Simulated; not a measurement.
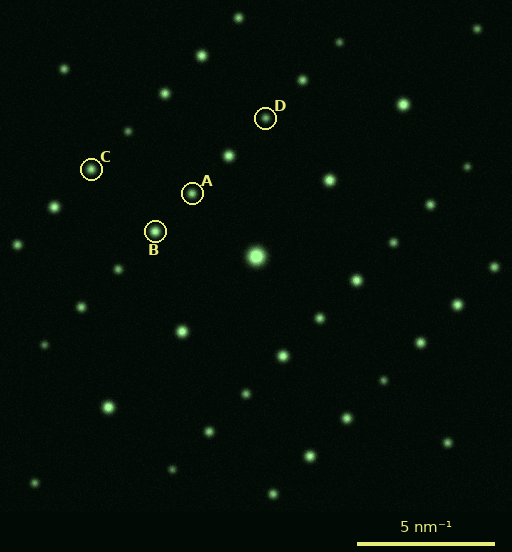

Computed electron diffraction pattern, 200 kV, single scattering only, B = 0.3 Å². The zone axis points towards the electron source and the pattern is seen from the source side.

WO3, space group P4/nmm (No. 129), a = 5.177 Å, c = 3.802 Å. Structure: coordinates from a relaxation (final pressure about 20 GPa) with the program, DFT, PAW plane waves, r2scan.

Spot A is indexed -1 0 1 and spot B -1 -1 1.

Question: Index the other marked spots.

Answer: C = A + B = -2 -1 2 (d = 1.469 Å). D = 3A − 2B = -1 2 1 (d = 1.977 Å).

Question: Find the zone axis.

Answer: The cross product of A and B is parallel to [101]; every spot obeys hu + kv + lw = 0.

Question: What are the spacings of A and B and the angle between them?

Answer: d(A) = 3.064 Å, d(B) = 2.637 Å, and the angle is 30.6°.

The run behind this (8 atoms in its input) took 2.8 min on 2 threads of Arm Neoverse V1. The host was shared, and the program was a development build.
